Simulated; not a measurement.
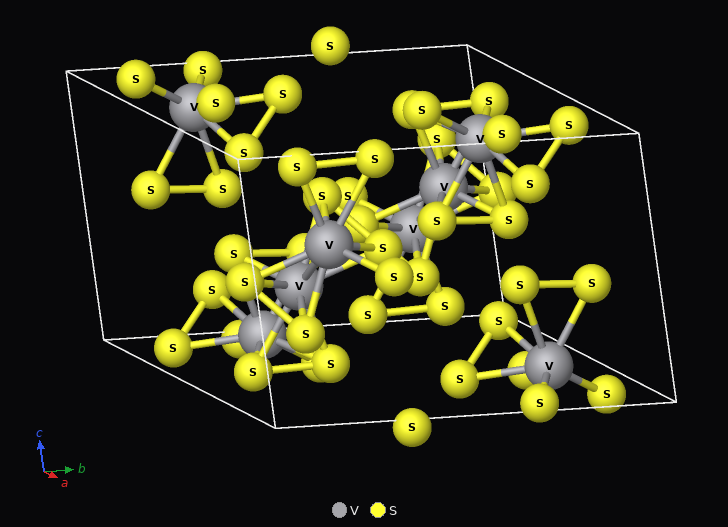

The image is a ball-and-stick drawing of a crystal, viewed slightly off an axis. The parallelepiped is the conventional unit cell. A few atoms beyond the faces are included.

The cell is given by a = 12.933 Å, b = 10.756 Å, c = 7.011 Å, α = 90.00°, β = 113.80°, γ = 90.00°.

Bonds shown: S–S up to 2.44 Å, S–V up to 3.00 Å, V–V up to 2.82 Å (cut-off distances).

The composition is VS$_{4}$.

> Which Bravais lattice does it have?

Base-centred monoclinic.

> How many neighbours does V have, and of what kind?

Eight S and one V (about 2.4 to 2.6 Å to S, 2.7 Å to V). Some metal-metal contacts may not be counted.

> To which atoms is each S bonded?

Each S has two V and one S in a trigonal pyramidal arrangement (about 2.4 to 2.6 Å to V, 2.0 Å to S).

> What kind of network do the bonds form?

The bonds build VS4 chains along [101].

The structure was taken from a structure listed in the Materials Project. Earlier steps of the study may have refined or changed the cell and positions. An electronic-structure calculation with the program was run on it.

The PBE single point behind this (20 atoms in its input) took 72 s of wall time on 4 threads of Arm Neoverse N1, with a peak memory of 1.7 GiB. Command: `dft run input.yaml --threads 4 --pin off --max-ram 10240MiB --backend cpu --events-out ev --progress --plain --runs-dir out`. The host was shared with other jobs. The program was a development build.
